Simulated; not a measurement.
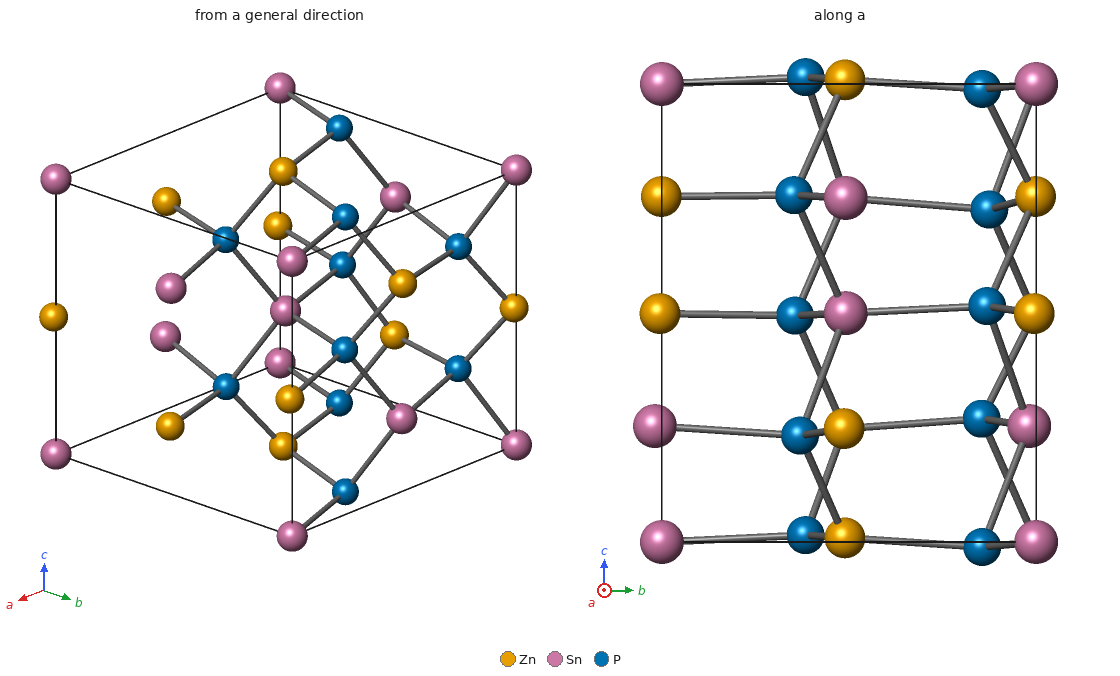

Crystal structure, ball-and-stick style, seen from a general direction and along the a axis. The lines enclose the unit cell; boundary atoms appear with their images.

Sticks mark P–Sn up to 3.17 Å, P–Zn up to 2.91 Å (cut-off distances).

The composition is ZnSnP2.

What is the coordination of Sn?

Answer. Each Sn has four P in a tetrahedral arrangement.

Describe the bonded network.

Answer. The bonds build a three-dimensional framework.

Name the symmetric structure of which this is a distorted version.

Answer. It is a distorted form of a body-centred tetragonal structure, space group I-42d (No. 122) within 0.45 Å: chalcopyrite.

The structure was taken from a structure listed in the Materials Project. The cell is a frame of a molecular-dynamics run on it. It went into a calculation with the program.

At this level of theory the cell isn't at rest (force components up to 1.3 eV/Å), so its distances can differ from those at equilibrium, the more so the softer the solid.
